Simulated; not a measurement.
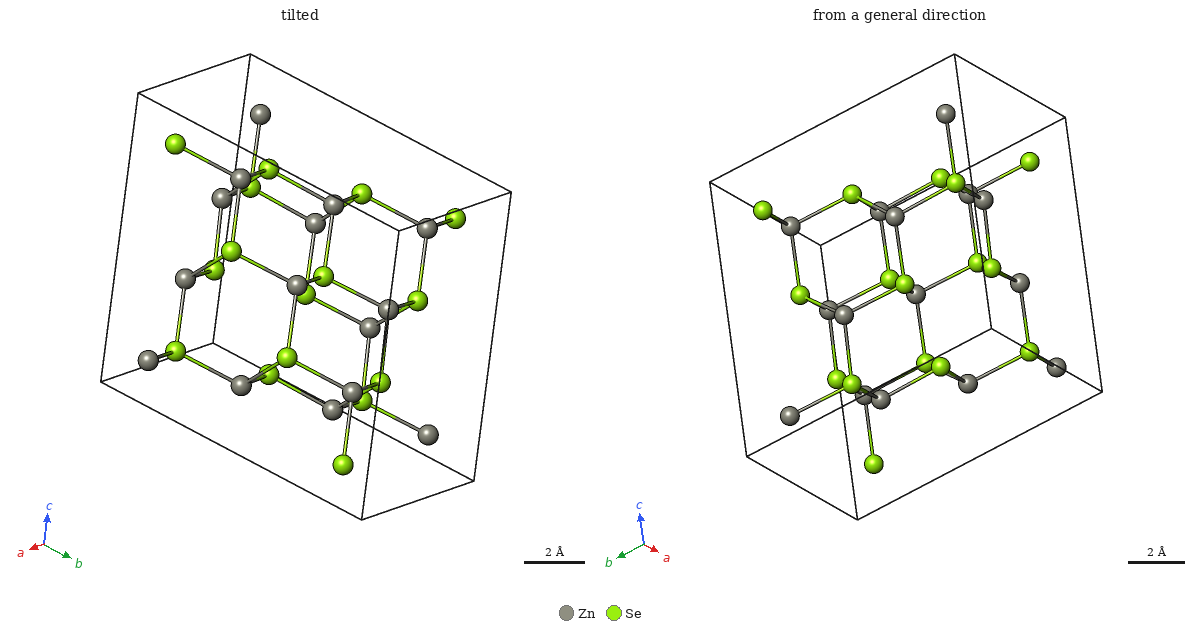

A ball-and-stick picture of a crystal structure, seen slightly off an axis and from a general direction. One supercell is framed, with atoms on its boundary repeated. The host is ZnSe, in a cell of 32 sites, and the cell is neutral.

**Where does the cell differ from the host, and how?**

A zinc vacancy. Around the empty site lie four Se at about 2.4 Å.

Theory: DFT PBE, scalar-relativistic, plane waves, PAW. Numerical settings: wavefunction cutoff 420 eV, Brillouin-zone sampling on a 2×2×2 mesh, Gaussian smearing of 0.02 eV, collinear spins.

**Is the defect spin-polarised?**

Yes, a net moment of 2.0 μB per cell in this solution.

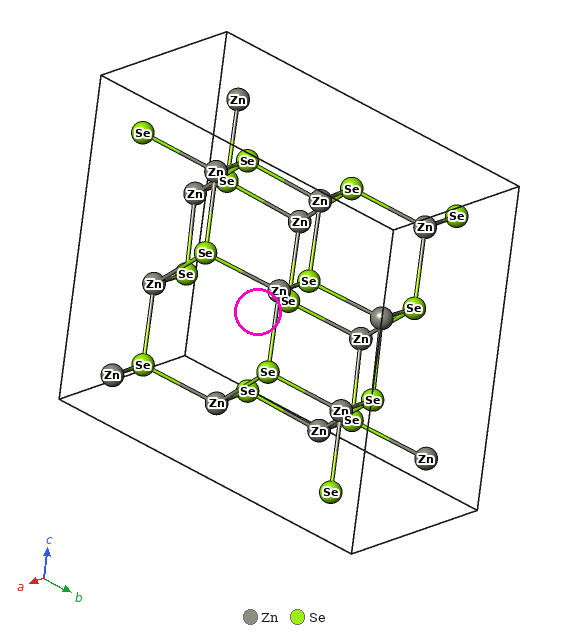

The same cell with a ring at the defect's site.

The atoms were relaxed in the host's cell with the program, DFT PBE, scalar-relativistic, plane waves, PAW.

Timing: the PBE relaxation behind this (31 atoms in its input) took 3.6 min on 8 threads of Arm Neoverse V2, with a peak memory of 6.7 GiB. The machine was shared, and the program was a development build.
